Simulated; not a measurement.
The structure in question:

```yaml
crystal:
  lattice:
    - [3.47164, 0.00000, 0.00000]
    - [0.00000, 3.47164, 0.00000]
    - [0.00000, 0.00000, 5.09376]
  atoms:
    - { symbol: Hf, position: [0.00000, 0.00000, 0.00000] }
    - { symbol: N, position: [0.00000, 0.50000, 0.25000] }
    - { symbol: Hf, position: [0.50000, 0.50000, 0.50000] }
    - { symbol: N, position: [0.50000, 0.00000, 0.75000] }
```

Question: Give a crystallographic description of this input.

Answer: The formula is HfN. It belongs to space group I-4m2 (No. 119) and has a body-centred tetragonal lattice. Counting shared atoms by their share gives 2 Hf, 2 N, or 4 atoms. The polyhedra are HfN4 tetrahedra; they share corners. Each Hf has four N in a tetrahedral arrangement at 2.15 Å. N bonds to four Hf in a tetrahedral arrangement at 2.15 Å. Some metal-metal contacts may not be counted. The bonds build a three-dimensional framework.

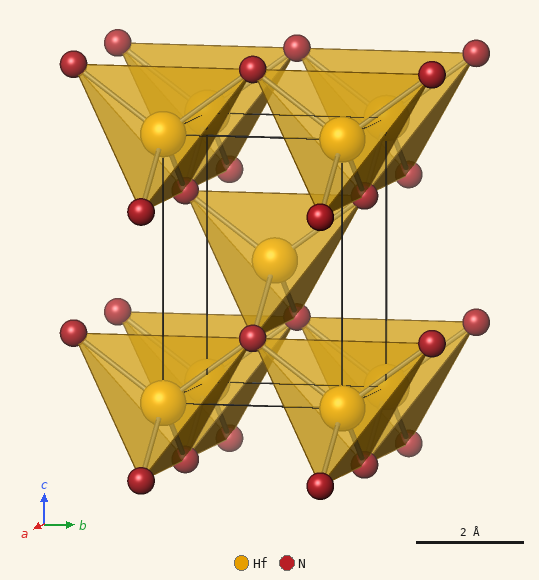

Polyhedral drawing of the structure, looking slightly off an axis. The edges of the conventional unit cell are marked. Some neighbours outside the box are added. Colours: hafnium orange, nitrogen red.

The initial geometry was a structure listed in the Materials Project. The cell was then strained or its atoms displaced on purpose. It went into a calculation with the program.

At this level of theory the cell isn't at rest (stretched, at -11 GPa), so its distances can differ from those at equilibrium, the more so the softer the solid.

Timing: the PBEsol single point behind this (2 atoms in its input) took 12 s (wall time) on one thread (processor not recorded). The program was a development build.
